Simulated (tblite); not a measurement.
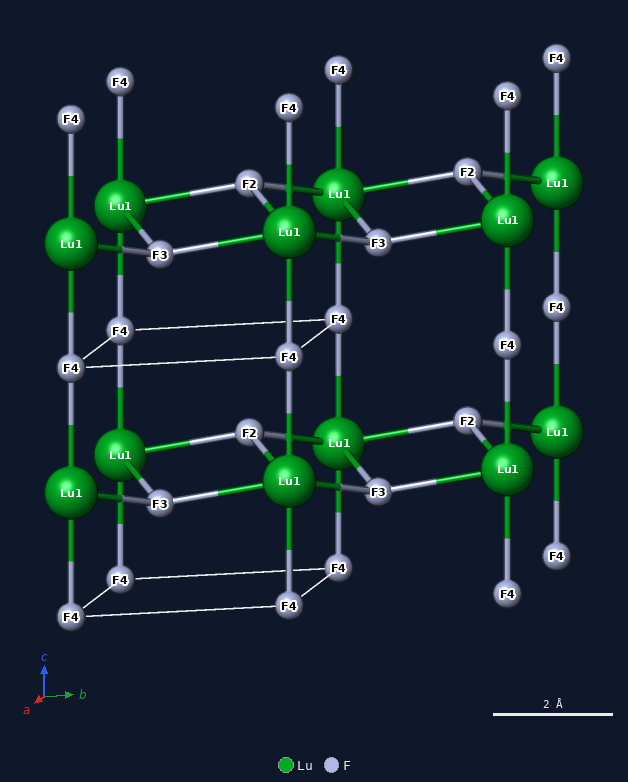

The structure as given in the input (ball-and-stick view of the cell of the calculation, repeated 1 × 2 × 2, seen slightly off an axis; atoms are numbered from 1 in the order of the input).

## Single-point calculation of LuF₃

The run: single-point calculation of LuF₃ (4 atoms in the cell). Method and program: with the settings of its input (tblite 0.8.0).

The structure derives from a Materials Project entry. The geometry comes from this level: r2SCAN. It belongs to a series of runs on one base structure; here: method = IPEA1-xTB.

### The input
```python
import json
from ase import Atoms
from ase.build import make_supercell
from ase.units import Bohr, GPa, Hartree
from tblite.interface import Calculator

atoms = Atoms(['Lu', 'F', 'F', 'F'],
              cell=[[3.86596608, 0.0, 0.0], [-1.93298304, 3.34802483, 0.0], [0.0, 0.0, 4.26753884]],
              scaled_positions=[[0.0, 0.0, 0.5], [0.333333333, 0.666666667, 0.60951444], [0.666666667, 0.333333333, 0.39048556], [0.0, 0.0, 0.0]],
              pbc=True)
cluster = make_supercell(atoms, [[3, 0, 0], [0, 3, 0], [0, 0, 2]])
calc = Calculator('IPEA1-xTB', cluster.numbers, cluster.positions / Bohr, lattice=cluster.cell[:] / Bohr, periodic=cluster.pbc)
calc.set('temperature', 0.02 / Hartree)
calc.set('max-iter', 150)
res = calc.singlepoint()
levels = res.get('orbital-energies') * Hartree
nv = round(res.get('orbital-occupations').sum() / 2)
cells = len(cluster) // len(atoms)
out = {'energy_per_cell': res.get('energy') * Hartree / cells, 'homo': levels[nv - 1], 'lumo': levels[nv],
       'stress': (-res.get('virial') * Hartree / cluster.get_volume() / GPa).tolist(), 'charges': res.get('charges')[:len(atoms)].tolist(), 'electrons': 2 * nv / cells}
json.dump(out, open('results.json', 'w'))
for key, value in out.items():
    print(key, value)
```

Machine: 1 thread of Arm Neoverse V1, 112 GiB of memory available, shared host.

Run as:
```bash
python run.py
```

### The program's output
```
------------------------------------------------------------
  cycle        total energy    energy error   density error
------------------------------------------------------------
      1     -315.1196560488  -3.1493892E+02   7.5001469E-01
      2     -321.6578835698  -6.5382275E+00   4.4098849E-01
      3     -318.0105218647   3.6473617E+00   2.6859957E-01
      4     -321.2015042296  -3.1909824E+00   2.0561017E-01
      5     -322.1443091245  -9.4280489E-01   7.0223941E-02
      6     -322.0981965877   4.6112537E-02   6.3181094E-02
      7     -322.2485789894  -1.5038240E-01   2.4371159E-02
      8     -322.2621910207  -1.3612031E-02   9.2460490E-03
      9     -322.2634249884  -1.2339677E-03   2.0857887E-03
     10     -322.2634921673  -6.7178949E-05   2.2008990E-03
     11     -322.2637143368  -2.2216946E-04   2.8899975E-04
     12     -322.2637173127  -2.9759398E-06   4.4254461E-05
     13     -322.2637174103  -9.7612713E-08   7.8695713E-06
------------------------------------------------------------

 total:                                   4.885 sec
energy_per_cell -487.18013422778455
homo -7.303121456846659
lumo -4.0186532365314624
stress [[-36.33074434756049, 3.8972800669214795e-08, 4.284094273797087e-08], [3.8972801900784924e-08, -36.33074413390592, -7.661753635444993e-08], [4.28409439790994e-08, -7.661753484361256e-08, -59.83186422613333]]
charges [0.9218162641042491, -0.33918546002146127, -0.33918546002157096, -0.24344534403664264]
electrons 24.0
```

### Results in brief

```json
{"quantity": "outcome", "value": "converged"}
{"quantity": "space group (tolerance 0.01 Å)", "value": "P-3m1 (164)"}
{"quantity": "electrons treated", "value": "24"}
{"quantity": "total energy", "value": "−487.1801 eV"}
{"quantity": "band gap", "value": "3.28 eV"}
{"quantity": "pressure", "value": "−44.16 GPa"}
{"quantity": "wall time", "value": "5.5 s"}
{"quantity": "peak memory", "value": "0.12 GiB"}
```

### Notes

Settings noted for this run: method = IPEA1-xTB.
